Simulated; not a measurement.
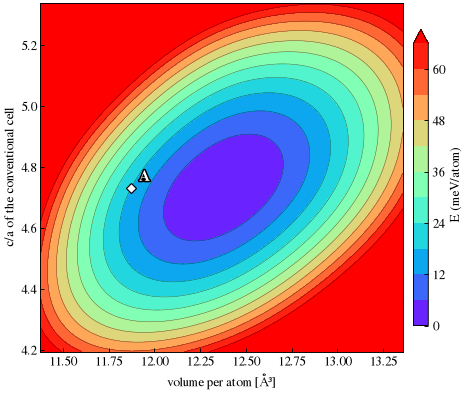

WN₂ (R-3m, No. 166; 3 atoms in the cell). The energy is mapped over volume and the cell's shape. Coordinates scanned: (1) volume per atom; (2) c/a of the conventional cell. Nothing is relaxed (fractional coordinates fixed). The grid has 5 × 5 points. Points are written as (first, second). All energies are given in meV/atom relative to the lowest grid point. The band gap closes in part of the range. Level of theory: DFT PBE+D3(BJ), scalar-relativistic, plane waves, PAW. Settings: cutoff 520 eV, k-mesh 15×15×15, gaussian smearing 0.03 eV, no spin polarisation.

Drawn: filled contours, one colour for all values above the top of the scale, the point A. Between grid points the surface is interpolated.

Which way does the force act at A, and how strong is it?

A, at (11.87 Å³, 4.731), is not a stationary point. The computed force is 76 meV/atom for each Å³ towards larger values of volume per atom and 62 meV/atom for each unit towards smaller values of c/a of the conventional cell.

PAW datasets: the set soft_1.

The run behind this (3 atoms in its input) took 13 min (wall time) on one thread of Arm Neoverse N1. Launch command: `dft run input.yaml --threads 1 --pin off --max-ram 2048MiB --backend cpu --events-out ev --progress --plain --runs-dir out`. The host was shared, and the program was a development build.
